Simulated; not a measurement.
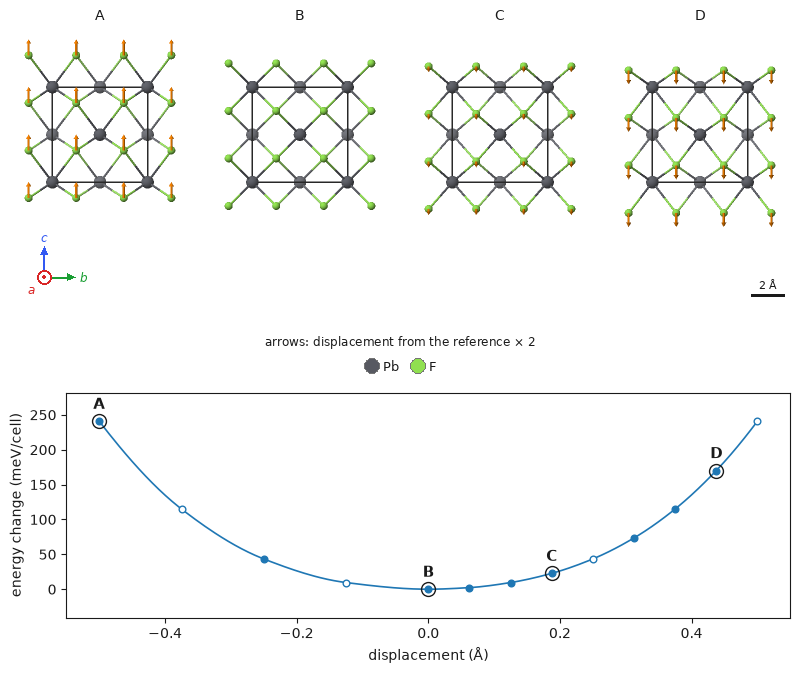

A crystal of PbF₂ (Fm-3m): the whole F sublattice is shifted rigidly, towards the nearest copy of atom 3 (F) at 2.970 Å, all else fixed. The lettered frames are marked on the plot. Hollow markers are points alike by symmetry, not computed again. Style: ball-and-stick. Shown: the conventional cell (4 times the calculation's cell), along the a axis. Orange arrows: displacements from the reference. Lengths and directions refer to the drawn axes.

Computed with DFT r2SCAN, scalar-relativistic, plane waves, PAW. Settings: plane-wave cutoff 500 eV; k-point mesh 8 × 8 × 8; occupations gaussian; smearing width 0.05 eV; no spin polarisation. Energies (free energies at the smearing named) are counted from the cell as listed in its source, which wasn't relaxed.

> Describe the profile.

The lowest computed point lies at the displacement 0.00 Å (0.0 meV/cell). The end points stand at 240.8 meV/cell (−0.50 Å) and 240.8 meV/cell (0.50 Å). A fit over the points gives a curvature at zero of about 1.2 eV/Å² per cell. The well is symmetric. At the highest point the shortest interatomic distance is 2.32 Å, against 2.57 Å in the reference. The distortion takes the space group from Fm-3m to I4mm.

Timing: 8 of the runs behind this (r2SCAN single point; inputs of 3 atoms) needed 4.9 to 7.8 s of wall time each (median 5.9 s), on one thread of Arm Neoverse V1 or virtual AMD Turin (Zen 5). Launch command: `dft run input.yaml --threads 1 --pin off --max-ram 2560MiB --backend cpu --events-out ev --progress --plain --runs-dir out`. The hosts were shared, so the times are rough. The program was a development build.
